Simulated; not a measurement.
System: Si₇Ge, space group P-43m (No. 215).

The given structure:
```yaml
crystal:
  lattice:
    - [5.45918, 0.00000, 0.00000]
    - [0.00000, 5.45918, 0.00000]
    - [0.00000, 0.00000, 5.45918]
  atoms:
    - { symbol: Si, position: [0.25260, 0.25260, 0.25260] }
    - { symbol: Si, position: [0.00000, 0.50000, 0.50000] }
    - { symbol: Si, position: [0.50000, 0.50000, 0.00000] }
    - { symbol: Si, position: [0.50000, 0.00000, 0.50000] }
    - { symbol: Si, position: [0.74740, 0.25260, 0.74740] }
    - { symbol: Si, position: [0.74740, 0.74740, 0.25260] }
    - { symbol: Si, position: [0.25260, 0.74740, 0.74740] }
    - { symbol: Ge, position: [0.00000, 0.00000, 0.00000] }
```

Method: biaxial strain in the xy plane and strain along z of a crystal, fractional coordinates fixed, by plane-wave density functional theory with PAW datasets, free energies less that of the undisturbed cell. Level: PBEsol, no spin polarisation.

wave cutoff 420 eV; k mesh 6×6×6; occupations Gaussian; smearing width 0.03 eV; k shift (0, 0, 0) (mesh steps); start relaxed.

Describe the result: the map of the energy change over strain zz and strain xx = yy. The grid: strain zz −0.05, −0.025, 0, 0.025, 0.05 ; strain xx = yy −0.05, −0.025, 0, 0.025, 0.05.

At the origin the energy is lower than all eight neighbouring grid points, so a minimum lies at or close to the given structure. The energy change is least, 0 meV/atom, at strain zz of 0 and strain xx = yy of 0, and largest, 153 meV/atom, at strain zz of −0.05 and strain xx = yy of −0.05. Near the origin the softest direction lies along strain zz, turned by about 21° so that strain xx = yy takes the opposite sign; the curvature across the valley is 4.4 times that along it.

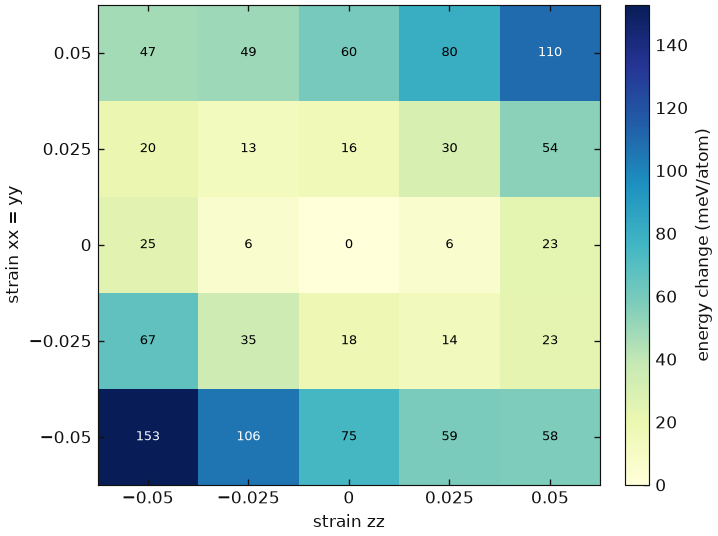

Caveats: gap closes along the scan on a mesh chosen for the insulator; narrow smearing for a metal.

Time and hardware: 25 of the runs behind this (PBEsol single point; inputs of 8 atoms) took 3.7 to 12 s of wall time each (median 7.9 s), on 2 threads of Arm Neoverse V2 or Intel Xeon Platinum 8259CL (Skylake/Cascade Lake). Launch command: `dft run input.yaml --threads 2 --pin off --max-ram 5120MiB --backend cpu --events-out ev --progress --plain --runs-dir out`. The hosts were shared, and the program was a development build.
